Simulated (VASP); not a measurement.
## Single-point calculation of TiS2

- system: TiS2 (P-3m1, 3 atoms in the cell)
- method: DFT, plane waves, PAW, settings varied from a PBE run (VASP 6.6.1)

The structure derives from an entry of the Crystallography Open Database. The geometry comes from this level: r2scan-rvv10 (a point of a series of strains).

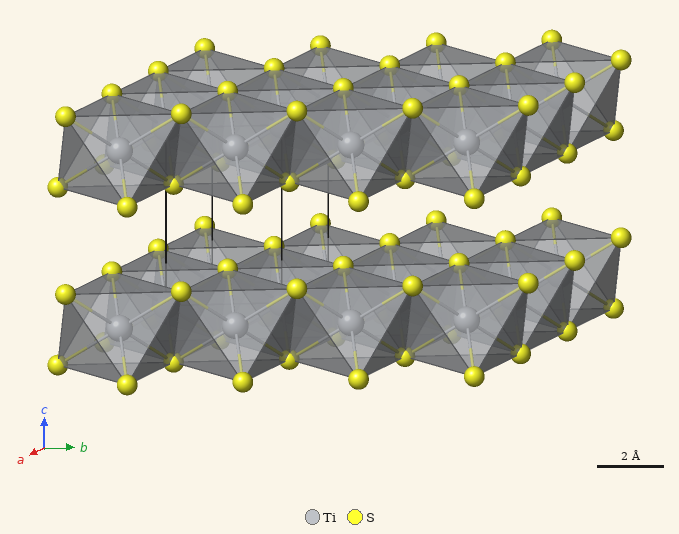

Fig. 1: The structure as given in the input (polyhedral view of the cell of the calculation, repeated 2 × 3 × 1, seen slightly off an axis; polyhedra are completed across the faces of the cell). An atom can appear more than once, as a periodic image.

INCAR:
```
ENCUT = 520.000000
EDIFF = 1.00e-07
GGA = PE
PREC = Accurate
IBRION = -1
ISIF = 2
NBANDS = 19
NSW = 0
LASPH = .TRUE.
LCHARG = .FALSE.
LWAVE = .FALSE.
LREAL = .FALSE.
ISMEAR = 1
SIGMA = 0.1
NELM = 64
```

KPOINTS:
```
KPOINTS created by Atomic Simulation Environment
0
Gamma
12 12 4
0 0 0
```

POSCAR:
```
Ti S
 1.0000000000000000
     3.5817985567342729   -0.0000000000288676    0.0000000000000000
    -1.7908992783421365    3.1019285413847526    0.0000000000000000
     0.0000000000000000    0.0000000000000000    5.5969053584999999
 Ti  S
   1   2
Cartesian
  0.0000000000000000  0.0000000000000000 -0.0000000000000000
  0.0000000000166670  2.0679523609135457  1.3348172459418914
  1.7908992783754702  1.0339761804423391  4.2620881125581098
```

Command:
```bash
mpirun -np 1 vasp_std
```

OSZICAR:
```
N       E                     dE             d eps       ncg     rms          rms(c)
DAV:   1     0.210146783514E+03    0.21015E+03   -0.11529E+04  2622   0.125E+03
DAV:   2    -0.227508570740E+01   -0.21242E+03   -0.20531E+03  2738   0.333E+02
DAV:   3    -0.233308261172E+02   -0.21056E+02   -0.20654E+02  3773   0.101E+02
DAV:   4    -0.241128563566E+02   -0.78203E+00   -0.77985E+00  3506   0.184E+01
DAV:   5    -0.241394896681E+02   -0.26633E-01   -0.26619E-01  3747   0.308E+00    0.138E+01
DAV:   6    -0.209277664599E+02    0.32117E+01   -0.31105E+01  3121   0.447E+01    0.115E+01
DAV:   7    -0.202254972922E+02    0.70227E+00   -0.21155E+01  3245   0.315E+01    0.615E+00
DAV:   8    -0.198442851500E+02    0.38121E+00   -0.31997E+00  3080   0.141E+01    0.264E+00
DAV:   9    -0.198151514159E+02    0.29134E-01   -0.21912E-01  3132   0.354E+00    0.949E-01
DAV:  10    -0.198099150572E+02    0.52364E-02   -0.62745E-02  3235   0.185E+00    0.433E-01
DAV:  11    -0.198122137945E+02   -0.22987E-02   -0.29216E-02  3326   0.125E+00    0.420E-01
DAV:  12    -0.198096351059E+02    0.25787E-02   -0.12076E-02  3277   0.773E-01    0.722E-02
DAV:  13    -0.198097522845E+02   -0.11718E-03   -0.55781E-04  3071   0.186E-01    0.727E-02
DAV:  14    -0.198096628935E+02    0.89391E-04   -0.38848E-04  3622   0.144E-01    0.137E-02
DAV:  15    -0.198096640531E+02   -0.11596E-05   -0.12530E-05  2985   0.265E-02    0.106E-02
DAV:  16    -0.198096637046E+02    0.34850E-06   -0.21439E-06  3120   0.101E-02    0.145E-03
DAV:  17    -0.198096638803E+02   -0.17571E-06   -0.23972E-07  2882   0.291E-03    0.158E-03
DAV:  18    -0.198096638112E+02    0.69086E-07   -0.21048E-07  2184   0.330E-03
   1 F= -.19809664E+02 E0= -.19809963E+02  d E =0.897169E-03
```

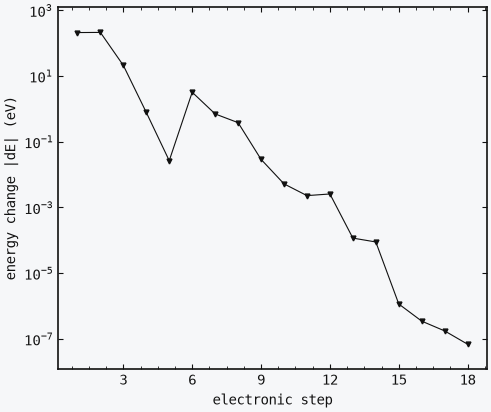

Fig. 2: Convergence of the self-consistent field: energy change |dE| against the electronic step. It takes 18 electronic steps. The density is held fixed in the first few steps, and dE rises again when its update begins.

Parts of OUTCAR:
```
k-points           NKPTS =     69   k-points in BZ     NKDIM =     69   number of bands    NBANDS=     19

   NELECT =      24.0000    total number of electrons

   dimension x,y,z NGX =    28 NGY =   28 NGZ =   42
   dimension x,y,z NGXF=    56 NGYF=   56 NGZF=   84

  energy-cutoff  :      520.00
  volume of cell :       62.18
      direct lattice vectors                 reciprocal lattice vectors
     3.581798557 -0.000000000  0.000000000     0.279189347  0.161190045  0.000000000
    -1.790899278  3.101928541  0.000000000     0.000000000  0.322380089  0.000000000
     0.000000000  0.000000000  5.596905358     0.000000000  0.000000000  0.178670164

 k-points in reciprocal lattice and weights: KPOINTS created by Atomic Simulation Env
   0.00000000  0.00000000  0.00000000       0.002
   0.08333333  0.00000000  0.00000000       0.010
   0.16666667  0.00000000  0.00000000       0.010
   0.25000000  0.00000000  0.00000000       0.010
   0.33333333  0.00000000  0.00000000       0.010
   0.41666667  0.00000000  0.00000000       0.010
   0.50000000  0.00000000  0.00000000       0.005
   0.08333333  0.08333333  0.00000000       0.010
   0.16666667  0.08333333  0.00000000       0.021
   0.25000000  0.08333333  0.00000000       0.021
   0.33333333  0.08333333  0.00000000       0.021
   0.41666667  0.08333333  0.00000000       0.021
   0.16666667  0.16666667  0.00000000       0.010
   0.25000000  0.16666667  0.00000000       0.021
   0.33333333  0.16666667  0.00000000       0.021
   0.41666667  0.16666667  0.00000000       0.010
   0.25000000  0.25000000  0.00000000       0.010
   0.33333333  0.25000000  0.00000000       0.021
   0.33333333  0.33333333  0.00000000       0.003
   0.00000000  0.00000000  0.25000000       0.003
   0.08333333  0.00000000  0.25000000       0.010
  -0.00000000  0.08333333  0.25000000       0.010
   0.16666667  0.00000000  0.25000000       0.010
  -0.00000000  0.16666667  0.25000000       0.010
   0.25000000  0.00000000  0.25000000       0.010
  -0.00000000  0.25000000  0.25000000       0.010
   0.33333333  0.00000000  0.25000000       0.010
   0.00000000  0.33333333  0.25000000       0.010
   0.41666667  0.00000000  0.25000000       0.010
   0.00000000  0.41666667  0.25000000       0.010
   0.50000000  0.00000000  0.25000000       0.010
   0.08333333  0.08333333  0.25000000       0.021
   0.16666667  0.08333333  0.25000000       0.021
  -0.08333333  0.25000000  0.25000000       0.021
   0.25000000  0.08333333  0.25000000       0.021
  -0.08333333  0.33333333  0.25000000       0.021
   0.33333333  0.08333333  0.25000000       0.021
  -0.08333333  0.41666667  0.25000000       0.021
   0.41666667  0.08333333  0.25000000       0.021
  -0.08333333  0.50000000  0.25000000       0.021
   0.16666667  0.16666667  0.25000000       0.021
   0.25000000  0.16666667  0.25000000       0.021
  -0.16666667  0.41666667  0.25000000       0.021
   0.33333333  0.16666667  0.25000000       0.021
  -0.16666667  0.50000000  0.25000000       0.021
   0.41666667  0.16666667  0.25000000       0.021
   0.25000000  0.25000000  0.25000000       0.021
   0.33333333  0.25000000  0.25000000       0.021
  -0.25000000 -0.41666667  0.25000000       0.021
   0.33333333  0.33333333  0.25000000       0.007
   0.00000000  0.00000000  0.50000000       0.002
   0.08333333  0.00000000  0.50000000       0.010
   0.16666667  0.00000000  0.50000000       0.010
   0.25000000  0.00000000  0.50000000       0.010
   0.33333333  0.00000000  0.50000000       0.010
   0.41666667  0.00000000  0.50000000       0.010
   0.50000000  0.00000000  0.50000000       0.005
   0.08333333  0.08333333  0.50000000       0.010
   0.16666667  0.08333333  0.50000000       0.021
   0.25000000  0.08333333  0.50000000       0.021
   0.33333333  0.08333333  0.50000000       0.021
   0.41666667  0.08333333  0.50000000       0.021
   0.16666667  0.16666667  0.50000000       0.010
   0.25000000  0.16666667  0.50000000       0.021
   0.33333333  0.16666667  0.50000000       0.021
   0.41666667  0.16666667  0.50000000       0.010
   0.25000000  0.25000000  0.50000000       0.010
   0.33333333  0.25000000  0.50000000       0.021
   0.33333333  0.33333333  0.50000000       0.003

 E-fermi :   4.7968

 k-point     1 :       0.0000    0.0000    0.0000
  band No.  band energies     occupation
      1     -53.3126      2.00000
      2     -29.5325      2.00000
      3     -29.4819      2.00000
      4     -29.4819      2.00000
      5      -8.8286      2.00000
      6      -7.1061      2.00000
      7      -0.2256      2.00000
      8       1.5193      2.00000
      9       1.5193      2.00000
     10       4.3565      2.00000
     11       4.3565      2.00000
     12       4.7611      1.56415
     13       4.9234     -0.07043
     14       4.9234     -0.07043
     15       5.6960     -0.00000
     16       7.9209      0.00000
     17       7.9209      0.00000
     18      10.2330      0.00000
     19      10.8991      0.00000

 k-point     2 :       0.0833    0.0000    0.0000
  band No.  band energies     occupation
      1     -53.3122      2.00000
      2     -29.5315      2.00000
      3     -29.4871      2.00000
      4     -29.4831      2.00000
      5      -8.7594      2.00000
      6      -7.1035      2.00000
      7      -0.1385      2.00000
      8       1.4307      2.00000
      9       1.5519      2.00000
     10       3.7756      2.00000
     11       4.0329      2.00000
     12       4.7283      1.90885
     13       5.1186     -0.00005
     14       5.2216     -0.00000
     15       5.7696     -0.00000
     16       7.7258      0.00000
     17       7.8755      0.00000
     18      10.6761      0.00000
     19      11.2266      0.00000

 k-point     3 :       0.1667    0.0000    0.0000
  band No.  band energies     occupation
      1     -53.3111      2.00000
      2     -29.5290      2.00000
      3     -29.5012      2.00000
      4     -29.4863      2.00000
      5      -8.5611      2.00000
      6      -7.0986      2.00000
      7       0.1139      2.00000
      8       1.2252      2.00000
      9       1.6400      2.00000
     10       2.7843      2.00000
     11       3.5728      2.00000
     12       4.5249      2.00082
     13       5.1786     -0.00000
     14       5.5808     -0.00000
     15       5.9217     -0.00000
     16       7.5431      0.00000
     17       7.8121      0.00000
     18      11.4182      0.00000
     19      12.0372      0.00000

 k-point     4 :       0.2500    0.0000    0.0000
  band No.  band energies     occupation
      1     -53.3096      2.00000
      2     -29.5257      2.00000
      3     -29.5201      2.00000
      4     -29.4907      2.00000
      5      -8.2625      2.00000
      6      -7.1002      2.00000
      7       0.4912      2.00000
      8       0.9863      2.00000
      9       1.7554      2.00000
     10       1.8264      2.00000
     11       3.1829      2.00000
     12       4.0292      2.00000
     13       5.1270     -0.00003
     14       5.7640     -0.00000
     15       6.0475     -0.00000
     16       7.6237      0.00000
     17       7.8484      0.00000
     18      11.6248      0.00000
     19      12.6575      0.00000

 k-point     5 :       0.3333    0.0000    0.0000
  band No.  band energies     occupation
      1     -53.3081      2.00000
      2     -29.5398      2.00000
      3     -29.5217      2.00000
      4     -29.4951      2.00000
      5      -7.9140      2.00000
      6      -7.1226      2.00000
      7       0.4564      2.00000
      8       1.0460      2.00000
      9       1.3179      2.00000
     10       1.8564      2.00000
     11       2.9113      2.00000
     12       3.3759      2.00000
     13       5.0522     -0.00182
     14       5.7867     -0.00000
     15       6.0848     -0.00000
     16       7.7887      0.00000
     17       7.9810      0.00000
     18      11.4835      0.00000
     19      12.3678      0.00000

 [... the levels of 63 k-points are left out ...]

 k-point    69 :       0.3333    0.3333    0.5000
  band No.  band energies     occupation
      1     -53.3058      2.00000
      2     -29.5350      2.00000
      3     -29.5350      2.00000
      4     -29.5166      2.00000
      5      -7.2233      2.00000
      6      -7.2233      2.00000
      7       0.4219      2.00000
      8       0.4219      2.00000
      9       0.8901      2.00000
     10       1.9254      2.00000
     11       2.6649      2.00000
     12       2.6649      2.00000
     13       5.3387     -0.00000
     14       5.9072     -0.00000
     15       5.9072     -0.00000
     16       7.8923      0.00000
     17       7.8923      0.00000
     18      12.5513      0.00000
     19      12.5513      0.00000

  Total       -2.3089852     -2.3089852      0.7723578     -0.0000000      0.0000000     -0.0000000
  in kB      -59.4909385    -59.4909385     19.8997760     -0.0000000      0.0000000     -0.0000000
  external PRESSURE =     -33.0273670 kB  Pullay stress =       0.0000000 kB

 POSITION                                       TOTAL-FORCE (eV/Angst)
 -----------------------------------------------------------------------------------
      0.00000      0.00000      0.00000        -0.000000      0.000000      0.000000
      0.00000      2.06795      1.33482         0.000000     -0.000000      0.061662
      1.79090      1.03398      4.26209        -0.000000      0.000000     -0.061662
 -----------------------------------------------------------------------------------
    total drift:                                0.000000      0.000000     -0.000000

  FREE ENERGIE OF THE ION-ELECTRON SYSTEM (eV)
  ---------------------------------------------------
  free  energy   TOTEN  =       -19.8096638112 eV

  energy  without entropy=      -19.8105609805  energy(sigma->0) =      -19.80996287
```

Key numbers:

- outcome: converged
- space group (tolerance 0.01 Å): P-3m1 (164)
- electrons treated: 24
- free energy: −19.8097 eV
- Fermi energy: 4.797 eV
- band gap: 0.04 eV
- pressure: −3.30 GPa
- largest force (length of the vector): 0.062 eV/Å
- hardware: 1 CPU thread, shared host
- wall time: 70 s
- peak memory: 0.2 GiB

Settings chosen away from the usual ones: ISMEAR = 1; SIGMA = 0.1; NELM = 64.

Hardware used: one MPI rank of Intel Xeon Platinum 8488C. The machine was shared with other jobs.
